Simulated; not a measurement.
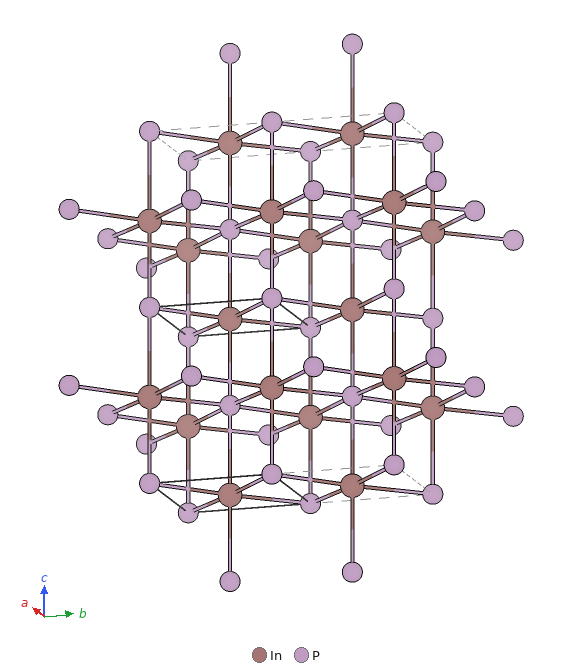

Shown here is a ball-and-stick view of the crystal, taken from a general direction. Shown are 1×2×2 repeats of the conventional unit cell, one of them outlined in solid lines. A few atoms beyond the faces are included. Cell: a = 4.038 Å, b = 4.038 Å, c = 5.710 Å, α = 90.00°, β = 90.00°, γ = 90.00°.

Characterise what is shown.

Composition: InP. It is body-centred tetragonal, space group I4mm (No. 107). One cell contains 2 In, 2 P, 4 atoms in all. Each In atom has six P in an octahedral arrangement at about 2.8 to 2.9 Å around it. The P atoms are each bonded to six In in an octahedral arrangement at about 2.8 to 2.9 Å. The bonds build a three-dimensional framework.

Origin of the cell: a structure as deposited in the Crystallography Open Database. The cell was then strained or its atoms displaced on purpose. It went into a calculation with the program.

At this level of theory the cell isn't at rest (stretched, at -5 GPa), so its distances can differ from those at equilibrium, the more so the softer the solid.

Time and hardware: the run behind this (2 atoms in its input) took 18 s (wall time) on one thread (processor not recorded). The program was a development build.
